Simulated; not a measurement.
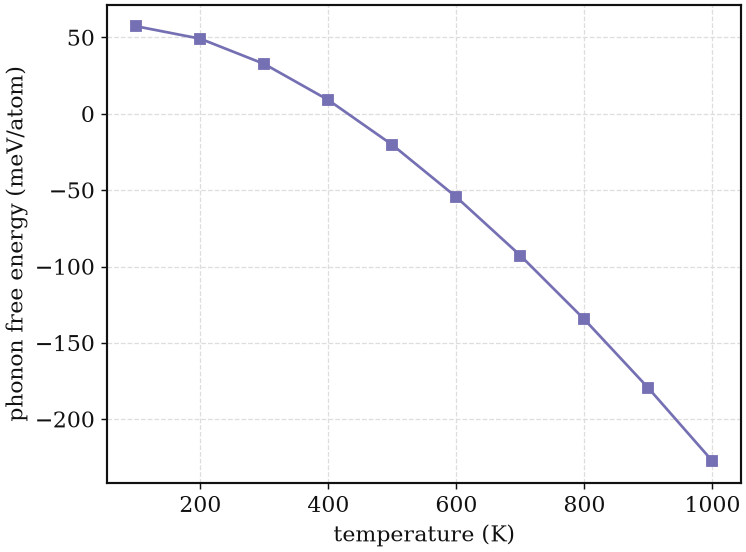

Calculation: plane-wave density functional theory, PAW datasets, Gaussian smearing 0.05 eV: harmonic lattice thermodynamics at fixed volume from displacements in the supercell given. Level: PBEsol, no spin polarisation.

- PAW set: soft_2
- wave cutoff: 420 eV
- symmetry use: detected
- k mesh of unit cell: 6×6×8
- supercell: (2, 2, 2)

Cell as given: a = 4.639 Å, b = 4.639 Å, c = 3.062 Å, α = 90.00°, β = 90.00°, γ = 90.00°; 6 atoms.

Figure. Phonon free energy against temperature for MgF₂, space group P4_2/mnm (No. 136).

The phonon free energy falls from 57 meV/atom at temperature 100 K to −227 meV/atom at 1000 K. The zero point phonon energy is 58.5 meV/atom.

Cost: the PBEsol phonon run behind this took 6.3 min of wall time on 4 threads of Intel Xeon at 2.5 GHz (Skylake/Cascade Lake), with a peak memory of 3.4 GiB. The host was shared, and the program was a development build.
